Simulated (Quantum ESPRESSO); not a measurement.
**Energy of YNiC₂ along an even scaling of the cell**

System: YNiC₂ (Amm2, 4 atoms in the cell).
Method: Kohn-Sham DFT of a periodic cell, r2SCAN, SG15 PBE 1.2, spin-polarised (Quantum ESPRESSO 7.5).

The 7 runs differ only in the geometry, by an even scaling of the cell at fixed fractional positions. The structure derives from a Materials Project entry.

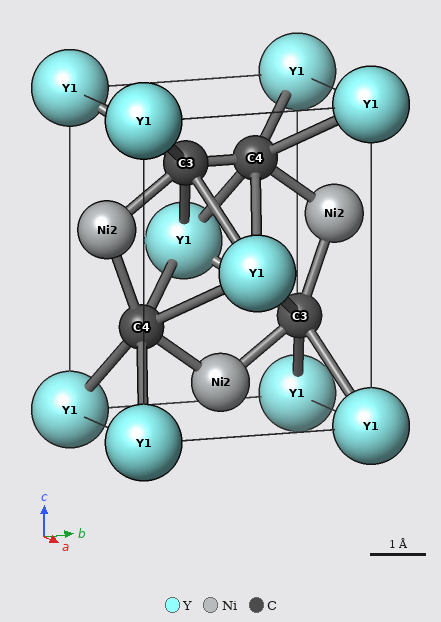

Figure 1. The structure of run 4 (ball-and-stick view of the cell 2 times as large as that of the calculation, set on its symmetry axes, seen slightly off an axis; atoms are numbered from 1 in the order of the input).

### Input of run 4
```
&CONTROL
  calculation = 'scf'
  prefix = 'pwscf'
  outdir = './tmp'
  pseudo_dir = './pseudo'
  tprnfor = .true.
  disk_io = 'nowf'
/
&SYSTEM
  ibrav = 0
  nat = 4
  ntyp = 3
  ecutwfc = 88
  nbnd = 30
  input_dft = 'r2scan'
  occupations = 'smearing'
  smearing = 'fd'
  degauss = 0.00367493
  nspin = 2
  starting_magnetization(1) = 0
  starting_magnetization(2) = 0.0556
  starting_magnetization(3) = 0
  nosym = .true.
  nr1 = 48
  nr2 = 48
  nr3 = 48
/
&ELECTRONS
  conv_thr = 1d-08
  electron_maxstep = 120
  mixing_beta = 0.3
/
ATOMIC_SPECIES
Y     88.9058 Y_ONCV_PBE-1.2.upf
Ni    58.6934 Ni_ONCV_PBE-1.2.upf
C     12.0110 C_ONCV_PBE-1.2.upf
CELL_PARAMETERS angstrom
   3.6105177600    0.0000000000    0.0000000000
   0.0000000000    2.2427958100    2.9912346600
   0.0000000000   -2.2427958100    2.9912346600
ATOMIC_POSITIONS crystal
Y      0.0000000000    0.0031364700    0.0031364700
Ni     0.5000000000    0.6134320900    0.6134320900
C      0.5000000000    0.1505910600    0.4558403800
C      0.5000000000    0.4558403800    0.1505910600
K_POINTS automatic
3 3 3 0 0 0
```

Command:
```bash
OMP_NUM_THREADS=1 mpirun -n 2 pw.x -nk 2 -in pw.in > pw.out
```

Lattice vectors (Å) and fractional positions of run 4:
```
   3.610518    0.000000    0.000000
   0.000000    2.242796    2.991235
   0.000000   -2.242796    2.991235
Y   0.000000  0.003136  0.003136
Ni  0.500000  0.613432  0.613432
C   0.500000  0.150591  0.455840
C   0.500000  0.455840  0.150591
```

Run 2 differs from it as follows:
```diff
-   3.6105177600    0.0000000000    0.0000000000
-   0.0000000000    2.2427958100    2.9912346600
-   0.0000000000   -2.2427958100    2.9912346600
+   3.5617209977    0.0000000000    0.0000000000
+   0.0000000000    2.2124840428    2.9508076143
+   0.0000000000   -2.2124840428    2.9508076143
```

### Results, with one run withheld

| run | volume per atom (Å³) | free energy per atom, from the lowest run given (meV) |
| --- | --- | --- |
| 1 | 11.384 | 30.70 |
| 2 | 11.627 | ? |
| 3 | 11.869 | 3.57 |
| 4 | 12.111 | 0.00 |
| 5 | 12.353 | 2.22 |
| 6 | 12.595 | 9.67 |
| 7 | 12.838 | 21.81 |

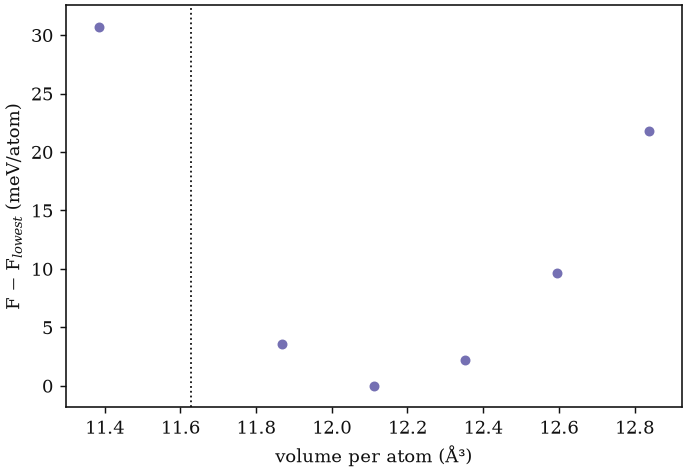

Figure 2. Free energy per atom of the runs given; the dotted line marks run 2.

What should run 2 give?

A cubic polynomial in V^(−2/3) (the Birch–Murnaghan form), fitted to the 6 runs given, misses them by at most 0.02 meV per atom. With x = V^(−2/3) − 0.18894 Å⁻², it reads F = 0.064744 − 387.37 x + 4.4988e+05 x² + 3.0162e+05 x³ (meV per atom). At run 2 it gives 13.52 meV per atom, and the run itself gives 13.57. The fit has its minimum at 12.135 Å³ per atom, where V d²F/dV² gives 190 GPa. Cell shape and fractional positions are held, so this is the stiffness under even scaling; the relaxed bulk modulus wasn't computed.

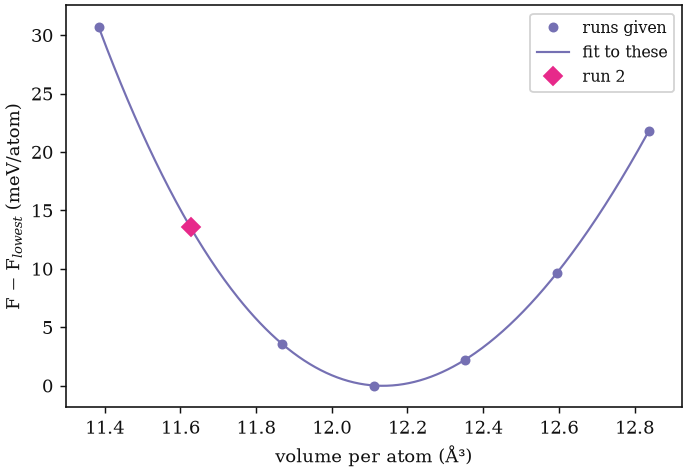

Figure 3. The fit and the withheld run.

### Some lines of the output (run 2)
```
[...]
     total energy              =    -408.41902194 Ry
     total energy              =    -408.42403343 Ry
     total energy              =    -408.42404277 Ry
     total energy              =    -408.42436284 Ry
     total energy              =    -408.42441892 Ry
     total energy              =    -408.42443113 Ry
     total energy              =    -408.42443537 Ry
     total energy              =    -408.42443571 Ry
     total energy              =    -408.42443643 Ry
     total energy              =    -408.42443644 Ry
     total energy              =    -408.42443648 Ry
     the Fermi energy is    15.1103 ev
!    total energy              =    -408.42443648 Ry
     The total energy is F=E-TS. E is the sum of the following terms:
```

Notes: Further notes kept with the run: potentials made for another functional. Points of doubt noted for this run: coarse mesh; potentials made for another functional. The k-point mesh is coarse for a cell of this size, so the results may not be converged.

Timing: 7 timed runs behind this (r2SCAN single point; inputs of 4 atoms) needed 2.5 to 3.1 min of wall time each (median 2.6 min), on 2 MPI ranks of Arm Neoverse V1. The hosts were shared, so the times are rough.
